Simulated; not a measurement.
System: Be₂TlBO₃F₂, space group R32 (No. 155), 9 atoms in the primitive cell, relaxed with r2SCAN+rVV10; a = 4.438 Å, c = 19.079 Å (hexagonal axes). Starting point: PBE, built-in PAW set, no spin polarisation, no spin-orbit coupling, 4×4×4 k mesh, 420 eV cutoff, fixed occupations. Many-body step: G0W0 with empty bands 323, screening cutoff 120 eV and frequency treatment contour deformation.

In PBE the smallest gap over these k points is 4.38 eV, with direct gaps of 5.18 eV at Z, 5.38 eV at F and 5.97 eV at (0.25, −0.50, −0.25).

What does G0W0 give?

Answer. Over the k points that were corrected, the smallest gap goes from 4.38 eV in PBE ((0.25, −0.50, −0.25) to Z) to 6.76 eV in G0W0 ((0.25, −0.50, −0.25) to Z), a change of +2.38 eV (+54 %). Counted from the valence top, the lowest empty level moves by +2.38 eV at Z, +2.52 eV at F and +2.63 eV at (0.25, −0.50, −0.25); over the 11 points that were corrected the shifts run from +2.38 to +2.65 eV: a spread of 0.27 eV on a mean of 2.53 eV, so one scissor shift describes this level only roughly. The top filled level also moves against the valence top, by +0.14 eV at Γ. The quasiparticle weight (renormalisation factor) lies between 0.79 and 0.86 for the top filled and first empty levels.

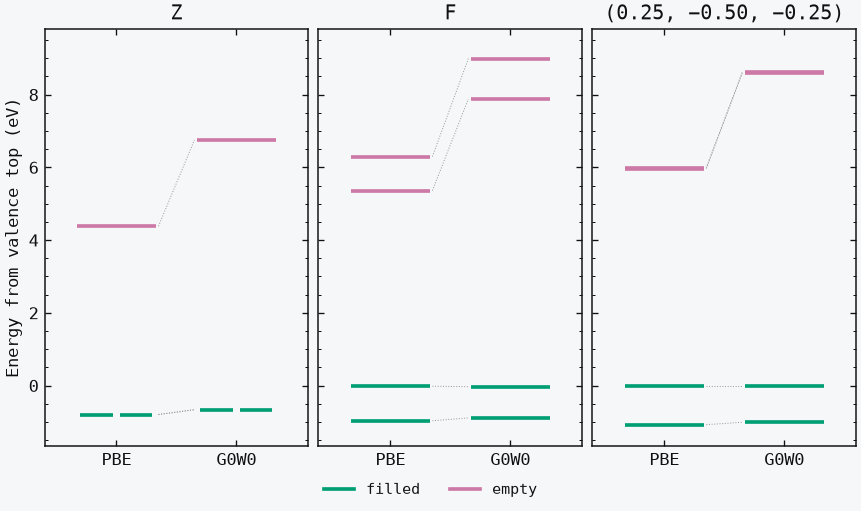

Levels at Z, F and (0.25, −0.50, −0.25) in PBE and in G0W0, each set counted from its own valence top. Only the states that were corrected are drawn, so degenerate partners can be missing. In reduced coordinates of the cell that was run, Z is (0.5, 0.5, 0.5) and F is (0.5, 0.5, 0).

```csv
k point,PBE direct gap (eV),G0W0 direct gap (eV)
Z,5.18,7.42
F,5.38,7.91
"(0.25, −0.50, −0.25)",5.97,8.60
```

Spin-orbit coupling is left out, which matters for Tl. The k mesh is thin for GW. Bands, cutoffs and mesh are finite, so these values aren't at the basis limit.
